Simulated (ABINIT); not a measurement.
Run report: I, elastic calculation (part 2 of 2)

The same run, continued: I (Fmmm, 1 atom in the cell); Kohn-Sham DFT of a periodic cell, LDA, PseudoDojo NC SR LDA v0.4.1 standard, no spin polarisation (ABINIT 10.8.3); cutoff 952.4 eV, 8×8×8 k-mesh, fermi-dirac of 0.05 eV. The structure derives from a Materials Project entry. The settings are looser than a standard set-up, so the numbers are not reference values.

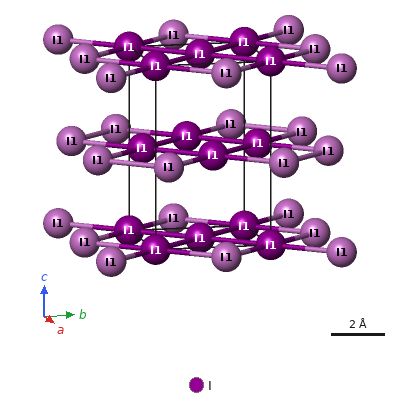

The structure (ball-and-stick view of the cell 4 times as large as that of the calculation, set on its symmetry axes, seen slightly off an axis; neighbours outside the cell are drawn fainter; atoms are numbered from 1 in the order of the input). An atom can appear more than once, as a periodic image.

Output, continued:
```
     iter   2DEtotal(Ha)        deltaE(Ha) residm    vres2
-ETOT  1  0.17911148622242     -2.755E+02 3.926E+00 8.677E+02
 ETOT  2  7.10756580630800E-04 -1.784E-01 2.300E-02 7.553E+00
 ETOT  3  5.11107175924508E-05 -6.596E-04 9.865E-04 9.112E-01
 ETOT  4 -1.00981398105660E-05 -6.121E-05 4.688E-05 1.349E-02
 ETOT  5 -1.08052829119742E-05 -7.071E-07 5.311E-06 3.596E-04
 ETOT  6 -1.08223974422117E-05 -1.711E-08 2.116E-07 4.541E-06
 ETOT  7 -1.08227212223255E-05 -3.238E-10 3.498E-08 5.143E-08
 ETOT  8 -1.08227259971727E-05 -4.775E-12 1.167E-09 1.305E-10

 At SCF step    8       vres2   =  1.30E-10 < tolvrs=  1.00E-08 =>converged.
================================================================================

 ----iterations are completed or convergence reached----

 Mean square residual over all n,k,spin=   10.355E-13; max=  11.667E-10

 2DEtotal=   -0.1082272600E-04 Ha. Also 2DEtotal=   -0.294501377343E-03 eV
    (2DErelax=   -2.7567731053E+02 Ha. 2DEnonrelax=    2.7567729971E+02 Ha)
    (  non-var. 2DEtotal :   -1.0944828162E-05 Ha)

--------------------------------------------------------------------------------
 Perturbation wavevector (in red.coord.)   0.000000  0.000000  0.000000
 Perturbation : displacement of atom   1   along direction   2
 Found     2 symmetries that leave the perturbation invariant.
 symkpt : the number of k-points, thanks to the symmetries,
 is reduced to   150 .

--------------------------------------------------------------------------------

--------------------------------------------------------------------------------

 dfpt_looppert : total number of electrons, from k and k+q
  fully or partially occupied states are    7.000000E+00 and    7.000000E+00.
 Initialisation of the first-order wave-functions :
  ireadwf=   0

--- !BeginCycle
iteration_state: {dtset: 2, }
solver: {iscf: 7, nstep: 80, nline: 4, wfoptalg: 0, }
tolerances: {tolvrs: 1.00E-08, }
...

     iter   2DEtotal(Ha)        deltaE(Ha) residm    vres2
-ETOT  1  0.17352141922015     -2.715E+02 3.809E+00 8.618E+02
 ETOT  2  6.94857897087786E-04 -1.728E-01 1.509E-02 7.454E+00
 ETOT  3  5.06460893348049E-05 -6.442E-04 1.205E-03 9.087E-01
 ETOT  4 -1.02172231208897E-05 -6.086E-05 5.179E-05 1.252E-02
 ETOT  5 -1.08587166209873E-05 -6.415E-07 9.436E-06 3.319E-04
 ETOT  6 -1.08748344018750E-05 -1.612E-08 6.620E-07 4.427E-06
 ETOT  7 -1.08751553398179E-05 -3.209E-10 1.970E-07 5.048E-08
 ETOT  8 -1.08751568177468E-05 -1.478E-12 1.636E-08 1.315E-10

 At SCF step    8       vres2   =  1.32E-10 < tolvrs=  1.00E-08 =>converged.
================================================================================

 ----iterations are completed or convergence reached----

 Mean square residual over all n,k,spin=   12.528E-12; max=  16.362E-09

 2DEtotal=   -0.1087515676E-04 Ha. Also 2DEtotal=   -0.295928091107E-03 eV
    (2DErelax=   -2.7172109399E+02 Ha. 2DEnonrelax=    2.7172108312E+02 Ha)
    (  non-var. 2DEtotal :   -1.0986331290E-05 Ha)

--------------------------------------------------------------------------------
 Perturbation wavevector (in red.coord.)   0.000000  0.000000  0.000000
 Found     8 symmetries that leave the perturbation invariant.
 symkpt : the number of k-points, thanks to the symmetries,
 is reduced to    95 .

--------------------------------------------------------------------------------

--------------------------------------------------------------------------------

 dfpt_looppert : total number of electrons, from k and k+q
  fully or partially occupied states are    7.000000E+00 and    7.000000E+00.
 Initialisation of the first-order wave-functions :
  ireadwf=   0

--- !BeginCycle
iteration_state: {dtset: 2, }
solver: {iscf: 7, nstep: 80, nline: 4, wfoptalg: 0, }
tolerances: {tolvrs: 1.00E-08, }
...

     iter   2DEtotal(Ha)        deltaE(Ha) residm    vres2
-ETOT  1   1.5648941642062     -9.078E+00 4.467E+02 7.522E+03
 ETOT  2  0.56763675422457     -9.973E-01 1.020E-01 1.334E+02
 ETOT  3  0.56116295059791     -6.474E-03 8.625E-03 6.918E+00
 ETOT  4  0.56076223156584     -4.007E-04 1.771E-05 3.545E-01
 ETOT  5  0.56074361677910     -1.861E-05 1.089E-06 4.683E-03
 ETOT  6  0.56074334699328     -2.698E-07 3.811E-08 2.020E-04
 ETOT  7  0.56074333514751     -1.185E-08 2.366E-09 1.443E-06
 ETOT  8  0.56074333505268     -9.482E-11 1.179E-10 7.213E-09

 At SCF step    8       vres2   =  7.21E-09 < tolvrs=  1.00E-08 =>converged.
================================================================================

 ----iterations are completed or convergence reached----

 Mean square residual over all n,k,spin=   33.924E-14; max=  11.785E-11

 2DEtotal=    0.5607433351E+00 Ha. Also 2DEtotal=    0.152586034750E+02 eV
    (2DErelax=   -1.0082099417E+01 Ha. 2DEnonrelax=    1.0642842752E+01 Ha)
    (  non-var. 2DEtotal :    5.6074404840E-01 Ha)

--------------------------------------------------------------------------------
 Perturbation wavevector (in red.coord.)   0.000000  0.000000  0.000000
 Found     8 symmetries that leave the perturbation invariant.
 symkpt : the number of k-points, thanks to the symmetries,
 is reduced to    95 .

--------------------------------------------------------------------------------

--------------------------------------------------------------------------------

 dfpt_looppert : total number of electrons, from k and k+q
  fully or partially occupied states are    7.000000E+00 and    7.000000E+00.
 Initialisation of the first-order wave-functions :
  ireadwf=   0

--- !BeginCycle
iteration_state: {dtset: 2, }
solver: {iscf: 7, nstep: 80, nline: 4, wfoptalg: 0, }
tolerances: {tolvrs: 1.00E-08, }
...

     iter   2DEtotal(Ha)        deltaE(Ha) residm    vres2
-ETOT  1   1.6590150867940     -8.979E+00 7.216E+01 7.158E+03
 ETOT  2  0.69667110126280     -9.623E-01 1.575E-01 1.232E+02
 ETOT  3  0.69072739436902     -5.944E-03 4.666E-02 5.947E+00
 ETOT  4  0.69038279320866     -3.446E-04 3.526E-05 3.152E-01
 ETOT  5  0.69036603604861     -1.676E-05 2.006E-06 4.092E-03
 ETOT  6  0.69036580266555     -2.334E-07 7.733E-08 1.794E-04
 ETOT  7  0.69036579220793     -1.046E-08 3.271E-09 1.297E-06
 ETOT  8  0.69036579212041     -8.752E-11 2.260E-10 6.612E-09

 At SCF step    8       vres2   =  6.61E-09 < tolvrs=  1.00E-08 =>converged.
================================================================================

 ----iterations are completed or convergence reached----

 Mean square residual over all n,k,spin=   70.385E-14; max=  22.600E-11

 2DEtotal=    0.6903657921E+00 Ha. Also 2DEtotal=    0.187858102204E+02 eV
    (2DErelax=   -9.9477980698E+00 Ha. 2DEnonrelax=    1.0638163862E+01 Ha)
    (  non-var. 2DEtotal :    6.9036633285E-01 Ha)

--------------------------------------------------------------------------------
 Perturbation wavevector (in red.coord.)   0.000000  0.000000  0.000000
 Found     8 symmetries that leave the perturbation invariant.
 symkpt : the number of k-points, thanks to the symmetries,
 is reduced to    95 .

--------------------------------------------------------------------------------

--------------------------------------------------------------------------------

 dfpt_looppert : total number of electrons, from k and k+q
  fully or partially occupied states are    7.000000E+00 and    7.000000E+00.
 Initialisation of the first-order wave-functions :
  ireadwf=   0

--- !BeginCycle
iteration_state: {dtset: 2, }
solver: {iscf: 7, nstep: 80, nline: 4, wfoptalg: 0, }
tolerances: {tolvrs: 1.00E-08, }
...

     iter   2DEtotal(Ha)        deltaE(Ha) residm    vres2
-ETOT  1   2.4448663528185     -1.065E+01 4.236E+01 2.550E+04
 ETOT  2  0.25504053367815     -2.190E+00 5.489E-01 1.350E+03
 ETOT  3  0.17919690290120     -7.584E-02 5.430E-02 1.102E+02
 ETOT  4  0.17298697946546     -6.210E-03 2.861E-04 1.976E+00
 ETOT  5  0.17288932247811     -9.766E-05 1.159E-05 6.447E-03
 ETOT  6  0.17288893026535     -3.922E-07 2.500E-07 5.263E-05
 ETOT  7  0.17288892715123     -3.114E-09 1.391E-08 3.591E-07
 ETOT  8  0.17288892713939     -1.184E-11 8.648E-10 6.166E-09

 At SCF step    8       vres2   =  6.17E-09 < tolvrs=  1.00E-08 =>converged.
================================================================================

 ----iterations are completed or convergence reached----

 Mean square residual over all n,k,spin=   16.845E-13; max=  86.477E-11

 2DEtotal=    0.1728889271E+00 Ha. Also 2DEtotal=    0.470454737404E+01 eV
    (2DErelax=   -1.2917495529E+01 Ha. 2DEnonrelax=    1.3090384457E+01 Ha)
    (  non-var. 2DEtotal :    1.7288925252E-01 Ha)

--------------------------------------------------------------------------------
 Perturbation wavevector (in red.coord.)   0.000000  0.000000  0.000000
 Found     4 symmetries that leave the perturbation invariant.
 symkpt : the number of k-points, thanks to the symmetries,
 is reduced to   150 .

--------------------------------------------------------------------------------

--------------------------------------------------------------------------------

 dfpt_looppert : total number of electrons, from k and k+q
  fully or partially occupied states are    7.000000E+00 and    7.000000E+00.
 Initialisation of the first-order wave-functions :
  ireadwf=   0

--- !BeginCycle
iteration_state: {dtset: 2, }
solver: {iscf: 7, nstep: 80, nline: 4, wfoptalg: 0, }
tolerances: {tolvrs: 1.00E-08, }
...

     iter   2DEtotal(Ha)        deltaE(Ha) residm    vres2
-ETOT  1  0.28434063497158     -4.340E+00 8.283E+01 1.248E+03
 ETOT  2  5.56204952650545E-02 -2.287E-01 4.079E-01 1.808E+01
 ETOT  3  5.44203704462283E-02 -1.200E-03 1.629E-03 2.410E+00
 ETOT  4  5.42634708124399E-02 -1.569E-04 1.584E-05 1.228E-02
 ETOT  5  5.42630272232505E-02 -4.436E-07 6.793E-07 1.377E-05
 ETOT  6  5.42630266231554E-02 -6.001E-10 3.404E-08 6.470E-08
 ETOT  7  5.42630266199908E-02 -3.165E-12 2.439E-09 5.457E-10

 At SCF step    7       vres2   =  5.46E-10 < tolvrs=  1.00E-08 =>converged.
================================================================================

 ----iterations are completed or convergence reached----

 Mean square residual over all n,k,spin=   35.701E-13; max=  24.389E-10

 2DEtotal=    0.5426302662E-01 Ha. Also 2DEtotal=    0.147657217623E+01 eV
    (2DErelax=   -4.5697327171E+00 Ha. 2DEnonrelax=    4.6239957437E+00 Ha)
    (  non-var. 2DEtotal :    5.4262902196E-02 Ha)

--------------------------------------------------------------------------------
 Perturbation wavevector (in red.coord.)   0.000000  0.000000  0.000000
 Found     4 symmetries that leave the perturbation invariant.
 symkpt : the number of k-points, thanks to the symmetries,
 is reduced to   150 .

--------------------------------------------------------------------------------

--------------------------------------------------------------------------------

 dfpt_looppert : total number of electrons, from k and k+q
  fully or partially occupied states are    7.000000E+00 and    7.000000E+00.
 Initialisation of the first-order wave-functions :
  ireadwf=   0

--- !BeginCycle
iteration_state: {dtset: 2, }
solver: {iscf: 7, nstep: 80, nline: 4, wfoptalg: 0, }
tolerances: {tolvrs: 1.00E-08, }
...

     iter   2DEtotal(Ha)        deltaE(Ha) residm    vres2
-ETOT  1  0.30231444775168     -4.369E+00 4.228E+02 1.320E+03
 ETOT  2  6.67801640602036E-02 -2.355E-01 2.161E-01 1.964E+01
 ETOT  3  6.55164724980754E-02 -1.264E-03 3.808E-03 2.464E+00
 ETOT  4  6.53548846873630E-02 -1.616E-04 2.144E-05 1.173E-02
 ETOT  5  6.53544556529336E-02 -4.290E-07 1.724E-07 1.236E-05
 ETOT  6  6.53544550502477E-02 -6.027E-10 1.181E-08 6.415E-08
 ETOT  7  6.53544550472270E-02 -3.021E-12 3.300E-10 4.552E-10

 At SCF step    7       vres2   =  4.55E-10 < tolvrs=  1.00E-08 =>converged.
================================================================================

 ----iterations are completed or convergence reached----

 Mean square residual over all n,k,spin=   10.854E-13; max=  33.003E-11

 2DEtotal=    0.6535445505E-01 Ha. Also 2DEtotal=    0.177838531919E+01 eV
    (2DErelax=   -4.6061375022E+00 Ha. 2DEnonrelax=    4.6714919573E+00 Ha)
    (  non-var. 2DEtotal :    6.5354406907E-02 Ha)

--------------------------------------------------------------------------------
 Perturbation wavevector (in red.coord.)   0.000000  0.000000  0.000000
 Found     4 symmetries that leave the perturbation invariant.
 symkpt : the number of k-points, thanks to the symmetries,
 is reduced to   150 .

--------------------------------------------------------------------------------

--------------------------------------------------------------------------------

 dfpt_looppert : total number of electrons, from k and k+q
  fully or partially occupied states are    7.000000E+00 and    7.000000E+00.
 Initialisation of the first-order wave-functions :
  ireadwf=   0

--- !BeginCycle
iteration_state: {dtset: 2, }
solver: {iscf: 7, nstep: 80, nline: 4, wfoptalg: 0, }
tolerances: {tolvrs: 1.00E-08, }
...

     iter   2DEtotal(Ha)        deltaE(Ha) residm    vres2
-ETOT  1  0.53872677519280     -5.561E+00 3.262E+01 3.451E+03
 ETOT  2 -1.10514781454569E-02 -5.498E-01 5.851E-03 1.368E+01
 ETOT  3 -1.32778610975477E-02 -2.226E-03 1.269E-03 1.932E+00
 ETOT  4 -1.34712763409130E-02 -1.934E-04 1.259E-05 6.279E-03
 ETOT  5 -1.34716177020426E-02 -3.414E-07 5.430E-07 2.469E-05
 ETOT  6 -1.34716193912523E-02 -1.689E-09 4.300E-08 4.583E-08
 ETOT  7 -1.34716193944515E-02 -3.199E-12 1.743E-09 1.484E-10

 At SCF step    7       vres2   =  1.48E-10 < tolvrs=  1.00E-08 =>converged.
================================================================================

 ----iterations are completed or convergence reached----

 Mean square residual over all n,k,spin=   27.449E-13; max=  17.434E-10

 2DEtotal=   -0.1347161939E-01 Ha. Also 2DEtotal=   -0.366581438701E+00 eV
    (2DErelax=   -6.1133451332E+00 Ha. 2DEnonrelax=    6.0998735139E+00 Ha)
    (  non-var. 2DEtotal :   -1.3471653258E-02 Ha)

================================================================================

 ---- first-order wavefunction calculations are completed ----

 ==> Compute Derivative Database <==

  Dynamical matrix, in cartesian coordinates,
   if specified in the inputs, asr has been imposed
     j1       j2             matrix element
  dir pert dir pert     real part    imaginary part

  Rigid-atom elastic tensor , in cartesian coordinates,
     j1       j2             matrix element
  dir pert dir pert     real part    imaginary part

   1    4   1    4         0.0023416095         0.0000000000
   1    4   2    4         0.0024681991         0.0000000000
   1    4   3    4         0.0001745042         0.0000000000

   2    4   1    4         0.0024681984         0.0000000000
   2    4   2    4         0.0028828988         0.0000000000
   2    4   3    4        -0.0001360456         0.0000000000

   3    4   1    4         0.0001745086         0.0000000000
   3    4   2    4        -0.0001360409         0.0000000000
   3    4   3    4         0.0007219677         0.0000000000

   1    5   1    5         0.0002265963         0.0000000000

   2    5   2    5         0.0002729133         0.0000000000

   3    5   3    5        -0.0000562562         0.0000000000

  Internal strain coupling parameters, in cartesian coordinates,
   zero average net force deriv. has been imposed
     j1       j2             matrix element
  dir pert dir pert     real part    imaginary part

  Phonon wavevector (reduced coordinates) :  0.00000  0.00000  0.00000
 Phonon energies in Hartree :
   0.000000E+00  0.000000E+00  0.000000E+00
 Phonon frequencies in cm-1    :
   0.000000E+00  0.000000E+00  0.000000E+00

== END DATASET(S) ==============================================================
================================================================================

 -outvars: echo values of variables after computation  --------
            acell      1.8897261259E+00  1.8897261259E+00  1.8897261259E+00 Bohr
           etotal1    -1.3011251387E+01
           etotal2    -1.3471619394E-02
            fcart1    -0.0000000000E+00 -0.0000000000E+00 -0.0000000000E+00
            fcart2     0.0000000000E+00  0.0000000000E+00  0.0000000000E+00
            rprim      0.0000000000E+00  2.2685917900E+00  3.5725847400E+00
                       2.1891963100E+00  0.0000000000E+00  3.5725847400E+00
                       2.1891963100E+00  2.2685917900E+00  0.0000000000E+00
           strten1    -2.8285112817E-06  7.5013133496E-06  2.5246939804E-06
                       0.0000000000E+00  0.0000000000E+00  0.0000000000E+00
           strten2     0.0000000000E+00  0.0000000000E+00  0.0000000000E+00
                       0.0000000000E+00  0.0000000000E+00  0.0000000000E+00
 Calculation completed.
```

This output came from the following input.

Input file:
```
# Datasets
ndtset 2

# Pseudopotentials
pp_dirpath "./"
pseudos "I.upf"

# Structure
acell 3*1.0 Angstrom
rprim
     0.0000000000     2.2685917900     3.5725847400
     2.1891963100     0.0000000000     3.5725847400
     2.1891963100     2.2685917900     0.0000000000
ntypat 1
znucl 53
natom 1
typat 1
chkprim 0
chksymtnons 0
tolsym 1.0e-6
xred
            0.0            0.0            0.0

# Plane-wave basis
ecut 952.398519 eV
ecutsm 0.5

# k points
ngkpt 8 8 8
nshiftk 1
shiftk 0.0 0.0 0.0

# Exchange and correlation
ixc 7

# Bands and occupations
nband 12
occopt 3
tsmear 0.00183747

# SCF cycle
nstep 80

# Output
prteig 0
prtebands 0
prtwf 0
prtden 0
prtpot 0

# Dataset 1: ground state
kptopt1 1
tolvrs1 1.0e-15
prtwf1 1
tolwfr1 1.0e-14
nbdbuf1 4
nline1 6

# Dataset 2: response at q = 0 to atomic displacements, strain
rfphon2 1
rfstrs2 3
rfatpol2 1 1
rfdir2 1 1 1
getwfk2 1
kptopt2 2
nqpt2 1
qpt2 0.0 0.0 0.0
tolvrs2 1.0e-8
```

File mrgddb.in:
```
merged_DDB
I
2
runo_DS1_DDB
runo_DS2_DDB
```

File anaddb.abi:
```
ddb_filepath "merged_DDB"
output_file "anaddb.abo"
outdata_prefix "ana"
asr 2
chneut 0
dipdip 0
dieflag 0
enunit 0
elaflag 5
instrflag 1
eivec 1
nph1l 1
qph1l 0.0 0.0 0.0 1.0
```

Run as:
```bash
mpirun --bind-to none -np 4 abinit run.abi > log 2>&1
mrgddb < mrgddb.in > mrgddb.log 2>&1
anaddb anaddb.abi > anaddb.log 2>&1
```

Key numbers:

```json
{"quantity": "outcome", "value": "converged"}
{"quantity": "space group (tolerance 0.01 Å)", "value": "Fmmm (69)"}
{"quantity": "electrons treated", "value": "7"}
{"quantity": "free energy", "value": "−354.0542 eV"}
{"quantity": "Fermi energy", "value": "3.146 eV"}
{"quantity": "gap on the k-point mesh", "value": "none (metallic)"}
{"quantity": "pressure", "value": "−0.07 GPa"}
{"quantity": "largest force (length of the vector)", "value": "under 0.001 eV/Å"}
{"quantity": "hardware", "value": "4 threads of AMD EPYC (Zen 5), 32 GiB of memory available, shared host"}
```

The settings depart from the standard set-up of this series, which can bear on the numbers. Points of doubt noted for this run: k mesh coarse for metal response. The cell holds an odd number of electrons but the run has no spin polarisation.
